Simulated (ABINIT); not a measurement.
System: PtSeS.

Input

```
pp_dirpath "./"
pseudos "Pt.GGA_PBE-JTH.xml, Se.GGA_PBE-JTH.xml, S.GGA_PBE-JTH.xml"

acell 6.9588850841 6.9588850842 10.2543720481
rprim
     1.0000000000     0.0000000000     0.0000000000
    -0.5000000000     0.8660254038     0.0000000000
     0.0000000000     0.0000000000     1.0000000000
ntypat 3
znucl 78 34 16
natom 3
typat 1 2 3
xred
     0.3333333333     0.6666666667     0.0080690000
     0.0000000000     0.0000000000     0.7616700000
     0.6666666667     0.3333333333     0.2302610000

ecut 20.0
pawecutdg 40.0
pawxcdev 0

kptopt 1
ngkpt 8 8 5
nshiftk 1
shiftk 0.0 0.0 0.0

ixc 11

nband 15
occopt 3
tsmear 0.00183747

nstep 100
tolvrs 1.0e-9

iomode 3
prtwf 0
prteig 0
prtebands 0
prtden 1
prtvha 1
prtvclmb 1
prtpot 1
```

Launched as:

```sh
abinit run.abi > log 2>&1
```

Below, planes, directions and counts refer to the conventional cell (a = 3.68 Å, b = 3.68 Å, c = 5.43 Å, α = 90.00°, β = 90.00°, γ = 120.00°).

Space group P3m1; a structure from a database of computed crystals, not necessarily the ambient phase.

Level of theory: Kohn-Sham DFT of a periodic cell, PBE, JTH PAW PBE v2.0 in ABINIT 10.8.3.

Q: What can the converged valence pseudo-density tell about the bonding?

A: Pt–S (2.44 Å): the density is about 0.58 e/Å³ at the midpoint.
Pt–Se (2.51 Å): ρ is about 0.56 e/Å³ halfway.

Q: Does the calculation make it a metal, or give it a gap?

A: It is gapped, with a Kohn–Sham gap of 0.50 eV on the k-point mesh (the band edges may lie off the mesh, which would make the gap smaller).

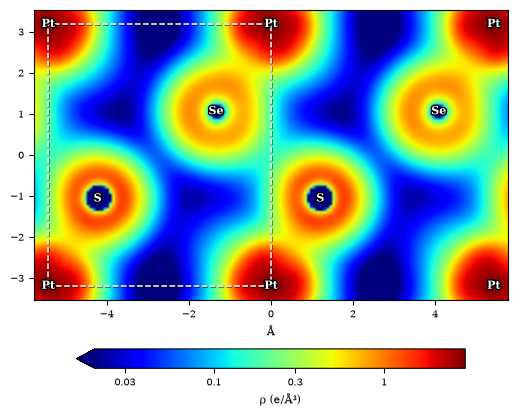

Computed valence pseudo-density on the (110) plane of the conventional cell. 

The density is the valence pseudo-density of a PAW calculation; it isn't the true density close to the nuclei.

Run time: the PBE single point behind this (3 atoms in its input) needed 76 s of wall time on one thread of AMD EPYC 7R43 (Zen 3). The host was shared, so the time is rough.
